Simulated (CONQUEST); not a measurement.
## Energy of PbO2 along an even scaling of the cell

System: PbO2 (Fm-3m, 6 atoms in the cell).
Method: Kohn-Sham DFT of a periodic cell, PBE, PseudoDojo NC PBE, no spin polarisation (CONQUEST 1.3).

The 7 runs differ only in the geometry, by an even scaling of the cell at fixed fractional positions. The structure derives from a Materials Project entry.

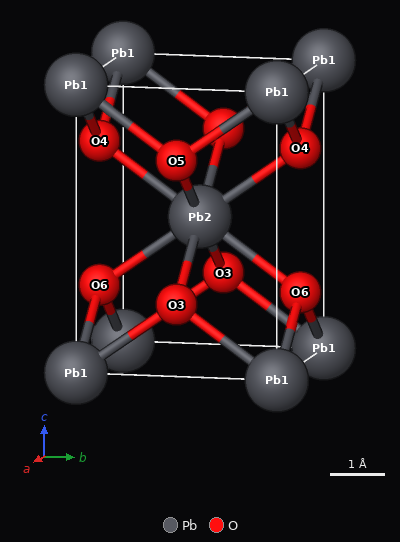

Figure 1. The structure of run 4 (ball-and-stick view of the cell of the calculation, seen slightly off an axis; atoms are numbered from 1 in the order of the input).

**Input of run 4**
```
IO.Title PbO2
IO.Coordinates coords.dat
IO.FractionalAtomicCoords T
IO.Iprint 2
IO.Iprint_init 1
General.NumberOfSpecies 2
General.PseudopotentialType hamann
AtomMove.TypeOfRun static
AtomMove.FullStress T
Grid.PointsAlongX 40
Grid.PointsAlongY 40
Grid.PointsAlongZ 60
DM.SolutionMethod diagon
Diag.MPMesh T
Diag.GammaCentred T
Diag.MPMeshX 7
Diag.MPMeshY 7
Diag.MPMeshZ 5
Diag.kT 0.00183747
minE.SCTolerance 1e-6
SC.MaxIters 100
IO.AtomChargeOutput T
%block ChemicalSpeciesLabel
1 207.200 Pb
2 16.000 O
%endblock
```

Command:
```bash
Conquest
```

Lattice vectors (Å) and fractional positions of run 4:
```
   3.821194    0.000000    0.000000
   0.000000    3.821194    0.000000
   0.000000    0.000000    5.403984
Pb  0.000000  0.000000  0.000000
Pb  0.500000  0.500000  0.500000
O   0.000000  0.500000  0.250000
O   0.500000  0.000000  0.750000
O   0.000000  0.500000  0.750000
O   0.500000  0.000000  0.250000
```

Run 3 has the same physical settings and fractional positions; its lattice vectors (Å) are:
```
   3.795547    0.000000    0.000000
   0.000000    3.795547    0.000000
   0.000000    0.000000    5.367715
```

**Results, with one run withheld**

```csv
run,volume per atom (Å³),"free energy per atom, from the lowest run given (meV)",pressure (GPa)
1,12.362,55.99,15.84
2,12.625,33.76,11.04
3,12.888,?,?
4,13.151,7.94,5.24
5,13.414,1.60,2.68
6,13.677,0.00,−0.83
7,13.940,2.63,−2.23
```

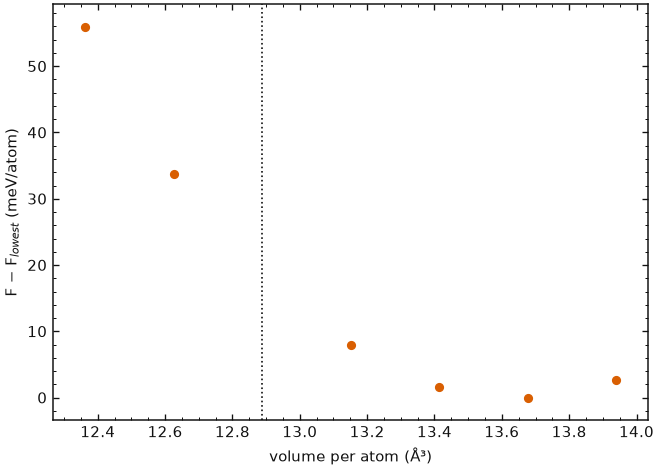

Figure 2. Free energy per atom of the runs given; the dotted line marks run 3.

Estimate the energy of run 3 from the others.

A cubic polynomial in V^(−2/3) (the Birch–Murnaghan form), fitted to the 6 runs given, misses them by at most 0.39 meV per atom. With x = V^(−2/3) − 0.17927 Å⁻², it reads F = 6.8399 + 3218.7 x + 3.9204e+05 x² + 7.1527e+05 x³ (meV per atom). At run 3 it gives 18.13 meV per atom, and the run itself gives 18.30. The slope of the fit gives a pressure −dF/dV of 8.01 GPa there, and the run prints 7.77 GPa. The two needn't agree exactly: the fit is approximate, and the printed stress carries an error of its own. The fit has its minimum at 13.646 Å³ per atom, where V d²F/dV² gives 123 GPa: the bulk modulus at this level, since symmetry fixes the shape and the positions.

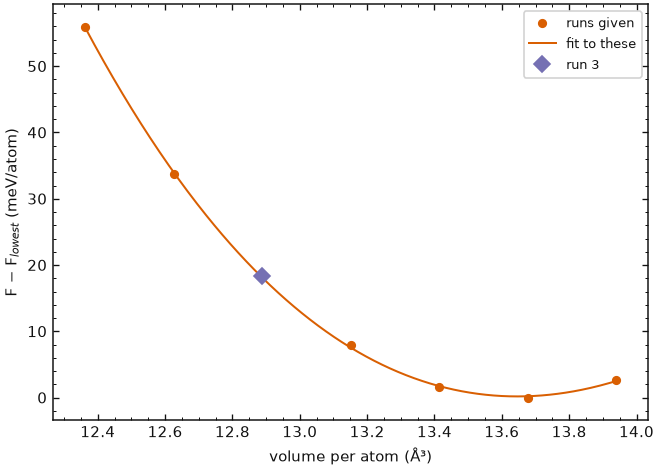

Figure 3. The fit and the withheld run.

**Some lines of the output (run 3)**
```
[...]
          DFT Total Energy                 :      -206.601247297014652 Ha
          Free Energy (E-TS)               :      -206.684401906302043 Ha
          DFT Total Energy                 :      -206.682598303574537 Ha
          Free Energy (E-TS)               :      -206.683679878261131 Ha
          DFT Total Energy                 :      -206.683266079762404 Ha
          Free Energy (E-TS)               :      -206.683665492291084 Ha
          DFT Total Energy                 :      -206.683276947229871 Ha
          Free Energy (E-TS)               :      -206.683666490876391 Ha
          DFT Total Energy                 :      -206.683277709755856 Ha
          Free Energy (E-TS)               :      -206.683666465568280 Ha
          DFT Total Energy                 :      -206.683277727249049 Ha
      | Free Energy as E-TS      =      -206.683666465568280 Ha
      |* DFT total energy        =      -206.683277727249049 Ha
    force: Average pressure:      7.76951695 GPa
```

Notes: Spin–orbit coupling is left out, which matters for Pb. With a small basis of atomic orbitals these values can differ much from converged plane-wave results.

Cost: 7 timed runs behind this (PBE equation of state) took 1.9 to 2.1 min of wall time each (median 2.1 min), on one thread of Intel Xeon Platinum 8259CL (Skylake/Cascade Lake). The hosts were shared, so the times are rough.
